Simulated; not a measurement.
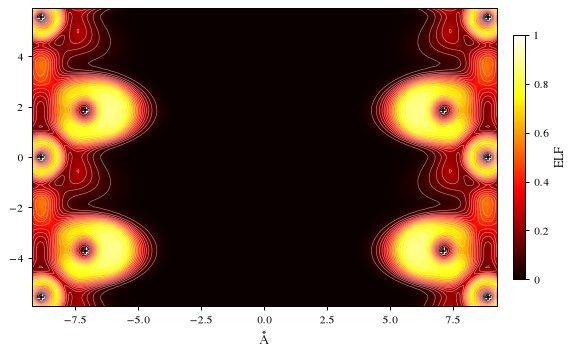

The ELF on a plane through atoms (crosses mark nuclei in the plane).

The calculation used DFT PBEsol, scalar-relativistic, plane waves, PAW.

Candidates:
A. Ta, a = 2.90 Å, b = 2.90 Å, c = 5.17 Å, α = 90.00°, β = 90.00°, γ = 120.00°. Space group P6₃/mmc; a cell that goes back to a database of computed crystals (as listed there, or changed since), not necessarily the ambient phase; computed pressure about −7 GPa in this cell.
B. WSe2, a = 3.21 Å, b = 3.21 Å, c = 17.75 Å, α = 90.00°, β = 90.00°, γ = 120.00°. Space group P-6m2; a cell that goes back to a database of computed crystals (as listed there, or changed since), not necessarily the ambient phase; not relaxed (largest force 1.2 eV/Å).

**Which candidate gave the map?**

Candidate B: WSe2 on the (110) plane of the conventional cell, which holds W and Se. W–Se (2.57 Å): the ELF is about 0.55 at the midpoint.

Timing: of two timed runs behind this (PBEsol single point; inputs of 2 to 3 atoms), the shorter took 6.6 s of wall time and the longer 36 s, on one thread of Intel Xeon at 2.5 GHz (Skylake/Cascade Lake) or Intel Xeon at 2.7 GHz. The hosts were shared, and the program was a development build.
